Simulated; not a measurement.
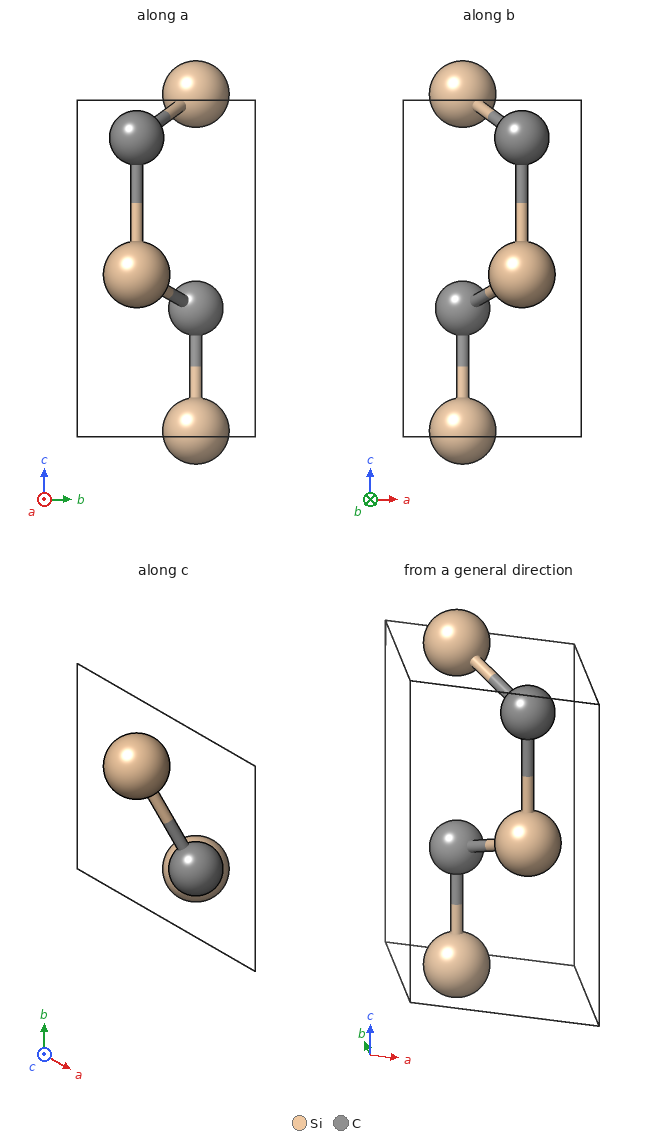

Shown here is a ball-and-stick view of the crystal, taken along the a axis, along the b axis, along the c axis and from a general direction. Lines trace the edges of the conventional unit cell.

Q: Count the atoms and give the formula.

A: SiC. The cell holds 2 Si, 2 C, counting shared atoms by their share.

Q: State the space group and its number.

A: P3m1 (No. 156), with Si on 1b, Si on 1c, C on 1b and C on 1c.

Q: What is the topology of the bonding, in broad terms?

A: The bonds build a three-dimensional framework.

The structure was taken from a structure as deposited in the Crystallography Open Database. The cell was then strained or its atoms displaced on purpose. It went into a calculation with the program.

At this level of theory the run's own cell isn't at rest (compressed, at 5 GPa and force components up to 3.3 eV/Å), so its distances can differ from those at equilibrium, the more so the softer the solid.

Time and hardware: the PBE single point behind this (4 atoms in its input) took 2.6 s (wall time) on 2 threads of Arm Neoverse V1, with a peak memory of 0.34 GiB. The host was shared, so the time is rough. The program was a development build.
